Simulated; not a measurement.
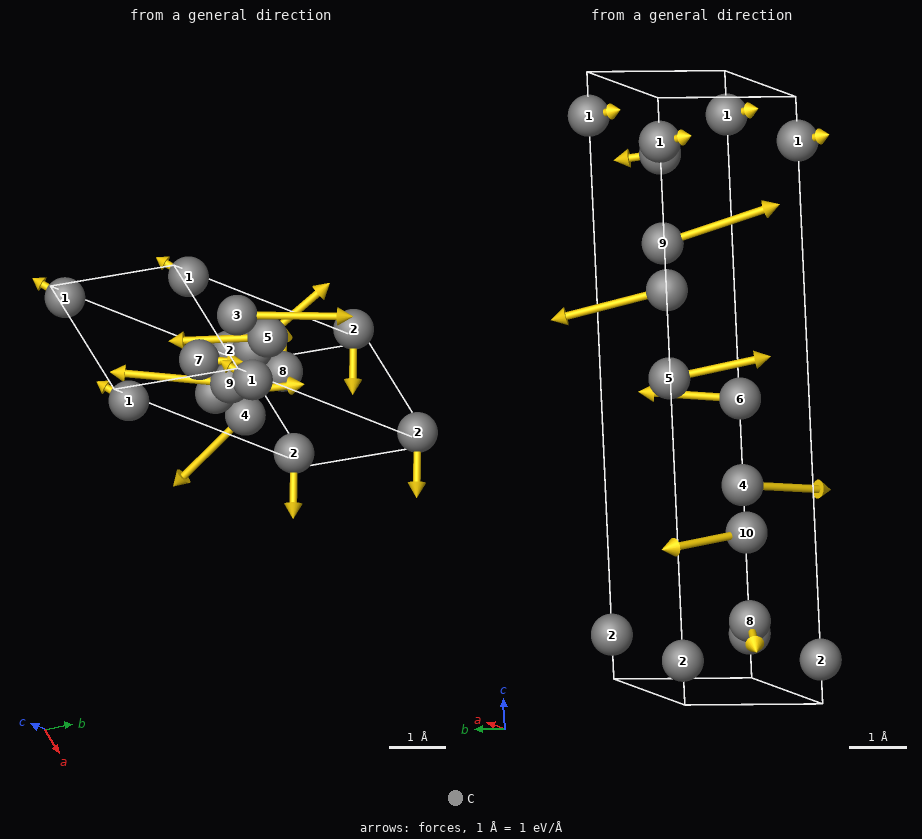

An orthographic spheres-only view of the structure, from two general directions. The cell (the run's own, in a reduced setting) is outlined; an atom on or near a face, edge or corner is repeated at each equivalent position. The arrows are the computed forces on the atoms.

System: C. Electronic-structure method: DFT LDA, scalar-relativistic, plane waves, PAW. Parameters: E_cut = 420 eV, k-points about 0.26 Å⁻¹ apart, Gaussian smearing of 0.05 eV, no spin polarisation.

Q: Has this structure been optimised to equilibrium?

A: No. The atoms still feel forces of up to about 1.9 eV/Å, far above a usual threshold of 0.01 to 0.03 eV/Å.

Origin of the cell: an entry, possibly a prediction, of the Crystallography Open Database. The cell was then strained or its atoms displaced on purpose. A calculation with the program used it as input.

The LDA single point behind this (10 atoms in its input) took 57 s of wall time on 2 threads of Arm Neoverse V2, with a peak memory of 1.3 GiB. The host was shared with other jobs. The program was a development build.
